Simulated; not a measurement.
## Single-point calculation of MgO

The run: single-point calculation of MgO (P-1, 12 atoms in the cell). Method and program: DFT PBE, scalar-relativistic, plane waves, PAW, PAW set soft_1, no spin polarisation.

The structure derives from a Materials Project entry. Figures and captions count atoms from 1; the log counts them from 0 in places.

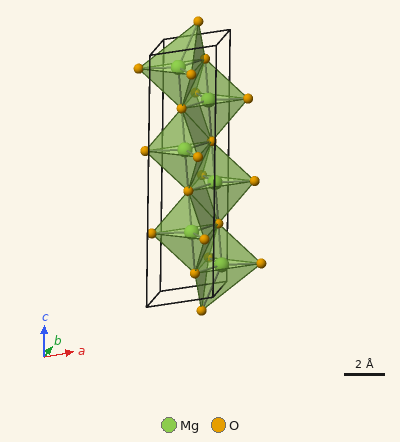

Figure 1. The input geometry (polyhedral view of the cell of the calculation, set on other vectors, seen slightly off an axis; polyhedra are completed across the faces of the cell). An atom can appear more than once, as a periodic image.

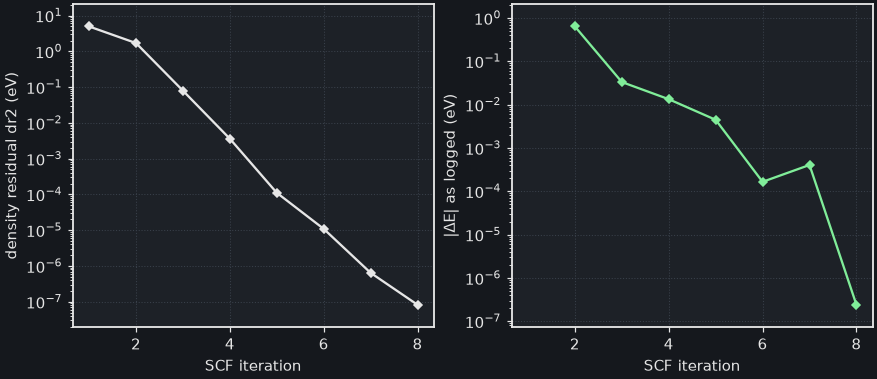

Figure 2. Convergence of the self-consistent field: density residual dr2 and size of the energy change against the SCF iteration. The residual falls at every step.

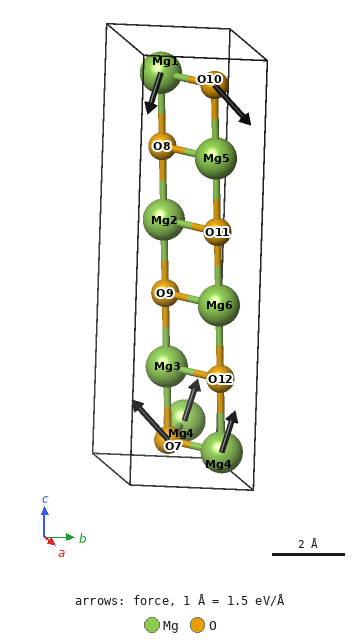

Figure 3. Forces on the atoms as black arrows (ball-and-stick view of the cell of the calculation, set on other vectors, seen slightly off an axis; atoms are numbered from 1 in the order of the input); the smallest are left out. The largest act on O7, O10 (2.31 eV/Å); Mg1, Mg4 (1.88 eV/Å). The geometry is not a stationary point of this energy.

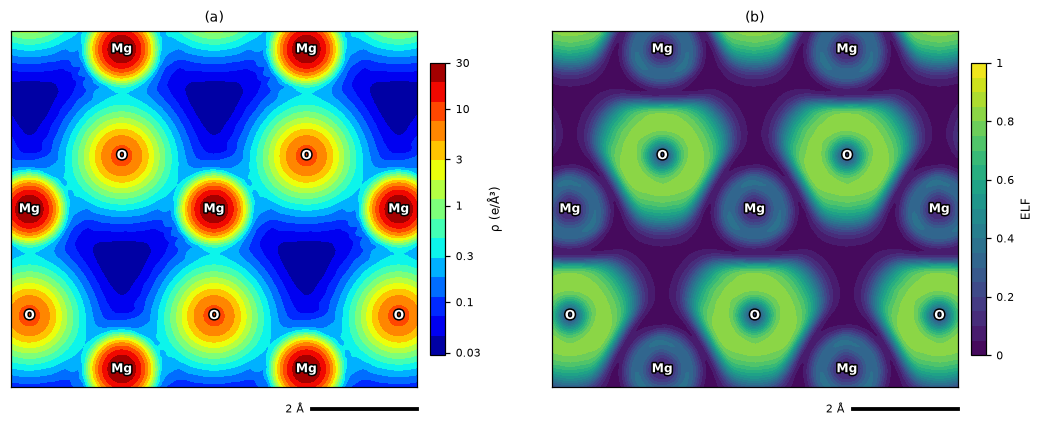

Figure 4. (a) valence charge density (pseudo); (b) electron localisation function on the (001) plane of the conventional cell. The section cuts through Mg and O sites. Mg–O (2.03 Å): the density is about 0.4 e/Å³ at the midpoint; the ELF is about 0.35 at the midpoint. Away from the nuclei the density in this plane falls to 0.03 e/Å³ at its lowest. In a PAW calculation such maps are meaningful between the atoms, not at the nuclei.

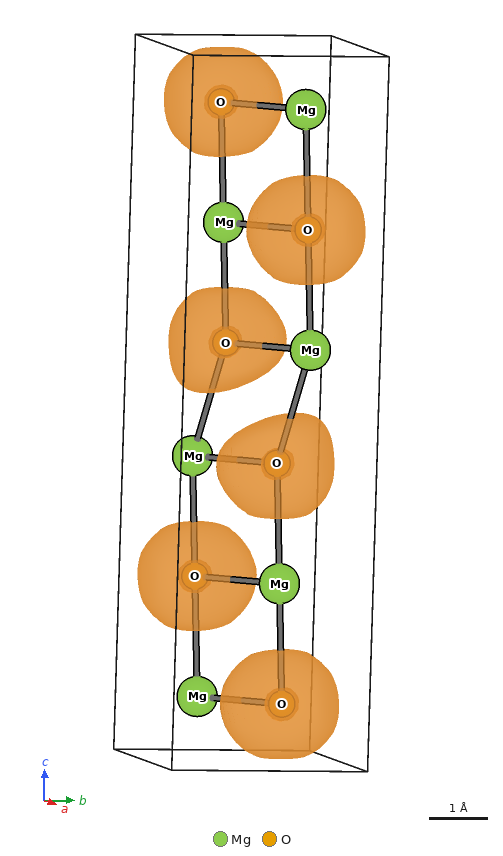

Figure 5. Isosurface of the ELF at 0.6 (orange), seen slightly off an axis. Core shells and regions of very low density are left out. Sticks mark near contacts. The outline is the cell set on symmetry axes. Profiles from the grid: Mg–O (2.03 Å): the ELF is about 0.35 at the midpoint. Mg–O (2.12 Å): the ELF is about 0.35 at the midpoint.

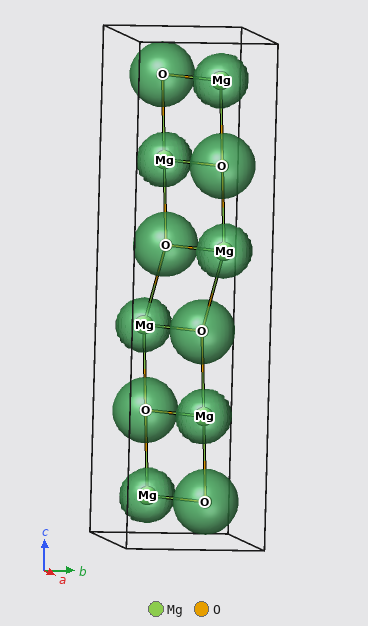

Figure 6. Isosurface of the valence charge density (pseudo) at 0.8 e/Å³ (green), seen slightly off an axis. Sticks mark near contacts. The outline is the cell set on symmetry axes. At this value the density breaks into separate islands; it holds about 80 % of the electrons treated as valence (semicore included). It is pinched off along the Mg–O (2.03 Å) and Mg–O (2.12 Å) contacts. On the grid the lowest density along these lines, outside the cores, is 0.34 e/Å³ (Mg–O, 2.03 Å) and 0.28 e/Å³ (Mg–O, 2.12 Å).

The input that produced these results follows, with the program's output.

The input:
```yaml
crystal:
  lattice:
    - [-3.5213164963, 0.0, 0.0]
    - [-1.7606582481, -3.0495495406, 0.0]
    - [-0.8803291241, -1.0165165135, 12.7181472718]
  atoms:
    - { symbol: Mg, position: [0.6597208333, 0.6388833333, 0.08335] }
    - { symbol: Mg, position: [0.6319430556, 0.5277722222, 0.4166833333] }
    - { symbol: Mg, position: [0.6041652778, 0.4166611111, 0.7500166667] }
    - { symbol: Mg, position: [0.2569430556, 0.0277722222, 0.9166833333] }
    - { symbol: Mg, position: [0.3124986111, 0.2499944444, 0.2500166667] }
    - { symbol: Mg, position: [0.2847208333, 0.1388833333, 0.58335] }
    - { symbol: O, position: [0.5902763889, 0.3611055556, 0.9166833333] }
    - { symbol: O, position: [0.6458319444, 0.5833277778, 0.2500166667] }
    - { symbol: O, position: [0.6180541667, 0.4722166667, 0.58335] }
    - { symbol: O, position: [0.3263875, 0.30555, 0.08335] }
    - { symbol: O, position: [0.2986097222, 0.1944388889, 0.4166833333] }
    - { symbol: O, position: [0.2708319444, 0.0833277778, 0.7500166667] }
basis:
  ecutwfc: 520.0
kpoints:
  mp_grid: { grid: [7, 7, 2] }
hamiltonian:
  xc: pbe
  pseudopotentials: { kind: paw, paw: { folder: soft_1 } }
scf:
  occupations: { method: gaussian, width: 0.05 }
output:
  forces: true
  stress: true
  eigenvalues: true
  write_density: true
  write_potential: true
  elf: true
  volumetric_format: npy
```

Launch command:
```bash
dft run input.yaml --threads 2 --pin off --max-ram 4096MiB --backend cpu --events-out ev --progress --plain --runs-dir out
```

Log:
```
Engine: dft, aarch64-unknown-linux-gnu
Pseudopotentials: kind: paw
Pseudopotential: Mg, paw, valence charge 10, recommended cutoff 420 eV (normal), [file]
Pseudopotential: O, paw, valence charge 6, recommended cutoff 420 eV (normal), [file]
Functional definition: PBE
  parameter kappa = 0.804
  parameter beta = 0.06672455060314922
  exchange = pbe_x(kappa = kappa, mu = beta*pi^2/3)
  correlation = pbe_c(beta = beta)
Crystal: 12 atoms, lattice volume = 136.573 Å³
Basis set: ecut = 520 eV, 3723 PW (Γ), exchange–correlation on 54×54×192 points (8 copies of the dense FFT grid, shifted against one another)
Bands: 60, of which v1, the nominal top of the filled ones, is band 48 counted from 1 (47 counted from 0)
Symmetry: 2 space group operations
Space group: P-1 (ITA 2), of the structure as read, at distance tolerance 5.1e-5 Å
k-points: 50 of 98
Non-local potential: Mg, projectors of the file, l = 0: 3, l = 1: 2, l = 2: 1
Non-local potential: O, projectors of the file, l = 0: 2, l = 1: 2, l = 2: 1
PAW form: soft (Blöchl's): semilocal exchange-correlation on the pseudo side does not see the compensation charge
PAW one-centre angular grid: Mg, 110 points (default); XC on 64 Gauss nodes
PAW one-centre angular grid: O, 110 points (default); XC on 64 Gauss nodes
Initial density: superposition of atomic densities (chi_scale 0.1, normalization cell, long waves kept (reshape's long-wave potential 0.00 eV rms))
Initial wavefunctions: pseudopotential atomic-orbital guess
Functional: x = pbe(κ = 0.804, μ = 0.2195149727645171), c = pbe(β = 0.06672455060314922)
SCF iter   1: F=—  HF=-14962.942207 eV  |F-HF|=—  |Δ(HF+E_count)|=         —  Δρ=6.87e-2  dr2=4.95e0  ethr=3.10e-3  ⟨swp⟩=6.8  Hψ=12861  notcnv=0  defer=36
preconditioner: auto → Resta (q_TF=auto, 2.573 Å⁻¹)  ε∞=3.3  [insulator: Δε(μ)=2.144 eV  Ē_g=14.393 eV  σ=0.050 eV  W_gap=1.00  n_scr=48 (ndim 8)  ℏωp=22.0 eV  f_vac=0.000  D(μ)=0.00/eV (n_scr^D=0)  ε∞_Penn≈3.3]
SCF iter   2: F=—  HF=-14962.308638 eV  |F-HF|=—  |Δ(HF+E_count)|=   6.34e-1  Δρ=3.58e-2  dr2=1.70e0  ethr=3.10e-3  ⟨swp⟩=2.0  Hψ=5768  notcnv=0  defer=318
SCF iter   3: F=—  HF=-14962.275575 eV  |F-HF|=—  |Δ(HF+E_count)|=   3.31e-2  Δρ=6.24e-3  dr2=7.93e-2  ethr=1.77e-3  ⟨swp⟩=3.1  Hψ=4845  notcnv=0  defer=318
SCF iter   4: F=—  HF=-14962.288885 eV  |F-HF|=—  |Δ(HF+E_count)|=   1.33e-2  Δρ=1.62e-3  dr2=3.60e-3  ethr=8.26e-5  ⟨swp⟩=2.5  Hψ=4588  notcnv=0  defer=318
SCF iter   5: F=—  HF=-14962.293330 eV  |F-HF|=—  |Δ(HF+E_count)|=   4.45e-3  Δρ=3.16e-4  dr2=1.11e-4  ethr=3.75e-6  ⟨swp⟩=2.0  Hψ=3981  notcnv=0  defer=318
SCF iter   6: F=—  HF=-14962.293495 eV  |F-HF|=—  |Δ(HF+E_count)|=   1.65e-4  Δρ=1.11e-4  dr2=1.09e-5  ethr=1.16e-7  ⟨swp⟩=2.0  Hψ=3882  notcnv=0  defer=318
SCF iter   7: F=—  HF=-14962.293900 eV  |F-HF|=—  |Δ(HF+E_count)|=   4.04e-4  Δρ=2.29e-5  dr2=6.42e-7  ethr=1.14e-8  ⟨swp⟩=2.0  Hψ=5237  notcnv=0  defer=318
SCF iter   8: F=-14962.293900 eV  HF=-14962.293900 eV  |F-HF|=5.03e-8  |Δ(HF+E_count)|=   2.40e-7  Δρ=8.21e-6  dr2=8.22e-8  ethr=1.04e-10  ⟨swp⟩=18.0  Hψ=23932  notcnv=0
SCF 1 converged in 8 iterations: F = -14962.293900 eV  dr2 = 8.22e-8
  greatest PAW one-centre occupation: 1.000 electrons in one spin orbital (limit 2), on the Mg atom at site 4 (counted from 0), in its partial waves of l = 0
SCF converged after 8 iterations
Free energy (F): -14962.293900 eV
Harris-Foulkes:  -14962.293900 eV  (|F-HF|=5.03e-8)
Internal energy: -14962.293900 eV  (E = F + TS)
E sigma→0 (E₀):  -14962.293900 eV
Fermi energy:    7.559650 eV
--- Per-component energies (eV) ---
  E_band       = -1978.839602
  E_kinetic    = 1450.679839
  E_local      = -11542.021188  (includes V_loc(G=0)·N_el)
  E_nonlocal   = 1482.510913
  E_hartree    = 3956.514203
  E_xc         = -599.630121
  E_vxc        = -767.766159  (∫ρ·V_xc dr)
  E_paw        = -2779.954258  (= ΣΔE_a)
  E_vpaw       = -515.278702  (= ΣTr[D̂ρ^β])
  E_aug_tail   = 0.001239  (compensation charges beyond the density's cutoff)
  E_ewald      = -6930.394526
  E_smearing   = -0.000000  (= −TS)
  E_closure    = 0.000000  (closes the sum)
  Σ components = -14962.293900   (vs F -14962.293900, Δ=0.00e0)
--- Forces (eV/Å), atoms counted from 1 ---
  atom   1  Mg    -0.40297947     0.90571697     1.59271858
  atom   2  Mg     0.00204911    -0.00019133     0.00373023
  atom   3  Mg    -0.05023534    -0.01658318    -0.05667838
  atom   4  Mg     0.40297947    -0.90571697    -1.59271858
  atom   5  Mg     0.05023534     0.01658318     0.05667838
  atom   6  Mg    -0.00204911     0.00019133    -0.00373023
  atom   7  O     -1.63044003    -0.37161969    -1.58713598
  atom   8  O      0.05425553    -0.00507193    -0.01880730
  atom   9  O     -0.00014211     0.00077393    -0.00265313
  atom  10  O      1.63044003     0.37161969     1.58713598
  atom  11  O      0.00014211    -0.00077393     0.00265313
  atom  12  O     -0.05425553     0.00507193     0.01880730
  max |Σ_I F_I| component: 9.71e-17 eV/Å
--- Stress (GPa, compression-positive) ---
       -1.308908      -2.609333       3.856907
       -2.609329      -4.195833       3.248867
        3.856908       3.248865       8.276105
  P = ⅓ Tr σ = 0.9238 GPa (9.238 kbar)
--- Band table (eV; the first three rows and the last of 50) ---
  k-point 0: bands = ["-67.2404", "-67.2272", "-66.4680", "-66.4628", "-66.4058", "-66.4058", "-34.1078", "-34.0183", "-33.9684", "-33.9599", "-33.9455", "-33.9377", "-33.2419", "-33.2314", "-33.2313", "-33.2197", "-33.2196", "-33.2113", "-33.1678", "-33.1677", "-33.1677", "-33.1674", "-33.1547", "-33.1525", "-10.9128", "-10.5888", "-10.5310", "-9.9117", "-9.8105", "-9.4586", "2.3663", "2.8707", "2.9880", "4.1246", "4.2777", "4.3019", "4.3024", "4.3886", "4.5329", "4.5936", "4.6435", "4.6709", "4.9303", "5.0054", "5.0693", "5.0757", "5.1435", "6.5335", "8.5858", "10.2870", "10.8475", "13.0144", "13.2664", "15.0296", "16.6234", "17.5649", "17.7460", "17.9705", "18.2380", "18.2562"]
  k-point 1: bands = ["-67.2404", "-67.2272", "-66.4680", "-66.4628", "-66.4058", "-66.4058", "-34.1078", "-34.0183", "-33.9684", "-33.9599", "-33.9455", "-33.9377", "-33.2419", "-33.2314", "-33.2313", "-33.2197", "-33.2196", "-33.2113", "-33.1678", "-33.1677", "-33.1677", "-33.1674", "-33.1547", "-33.1525", "-10.8513", "-10.7819", "-10.2490", "-10.1749", "-9.6619", "-9.4943", "2.4669", "2.5459", "3.5218", "3.7036", "4.1465", "4.2920", "4.3696", "4.3874", "4.4528", "4.5465", "4.7290", "4.8738", "4.8962", "4.9176", "5.0812", "5.1397", "5.3646", "6.3130", "8.8437", "9.7608", "11.6334", "12.0411", "14.3294", "14.3886", "16.7790", "17.7049", "17.7405", "18.0617", "18.2617", "18.2975"]
  k-point 2: bands = ["-67.2401", "-67.2272", "-66.4676", "-66.4629", "-66.4058", "-66.4057", "-34.1078", "-34.0191", "-33.9688", "-33.9610", "-33.9483", "-33.9386", "-33.2421", "-33.2362", "-33.2325", "-33.2217", "-33.2200", "-33.2104", "-33.1699", "-33.1695", "-33.1681", "-33.1679", "-33.1542", "-33.1528", "-10.8203", "-10.5258", "-10.4432", "-9.8975", "-9.7806", "-9.4559", "2.5053", "2.7468", "2.8767", "3.4395", "3.8965", "3.9917", "4.1449", "4.2563", "4.3379", "4.4594", "4.5661", "4.7143", "4.7742", "4.9705", "5.1177", "5.1455", "5.4574", "6.5037", "9.4077", "10.7252", "11.2489", "13.1323", "13.4472", "15.4503", "16.0279", "16.9058", "17.3235", "17.8838", "18.0024", "18.3318"]
  k-point 49: bands = ["-67.2388", "-67.2275", "-66.4653", "-66.4639", "-66.4053", "-66.4053", "-34.1079", "-34.0233", "-33.9765", "-33.9716", "-33.9531", "-33.9387", "-33.2517", "-33.2495", "-33.2392", "-33.2230", "-33.2192", "-33.2161", "-33.1773", "-33.1752", "-33.1715", "-33.1713", "-33.1540", "-33.1531", "-10.2843", "-10.1086", "-9.9683", "-9.8937", "-9.8273", "-9.4986", "2.1468", "2.2557", "2.3135", "2.3882", "3.2319", "3.3132", "3.4087", "3.5043", "3.7301", "4.0864", "4.3006", "4.4155", "4.6422", "5.0324", "5.1436", "5.2822", "5.2960", "6.3566", "11.6411", "12.7299", "13.0462", "13.2596", "13.6719", "14.2206", "15.1224", "15.7439", "16.4176", "17.1068", "17.5962", "17.6673"]
```

Key numbers:

```json
{"quantity": "outcome", "value": "converged"}
{"quantity": "space group (tolerance 0.01 Å)", "value": "P-1 (2)"}
{"quantity": "electrons treated", "value": "96"}
{"quantity": "free energy", "value": "−14962.2939 eV"}
{"quantity": "Fermi energy", "value": "7.560 eV"}
{"quantity": "gap on the k-point mesh", "value": "2.05 eV"}
{"quantity": "pressure", "value": "0.92 GPa"}
{"quantity": "largest force (length of the vector)", "value": "2.306 eV/Å"}
{"quantity": "hardware", "value": "2 threads of Arm Neoverse N1, 98 GiB of memory available, shared host"}
{"quantity": "wall time", "value": "42 s (CPU time 83 s)"}
{"quantity": "peak memory", "value": "0.65 GiB"}
```
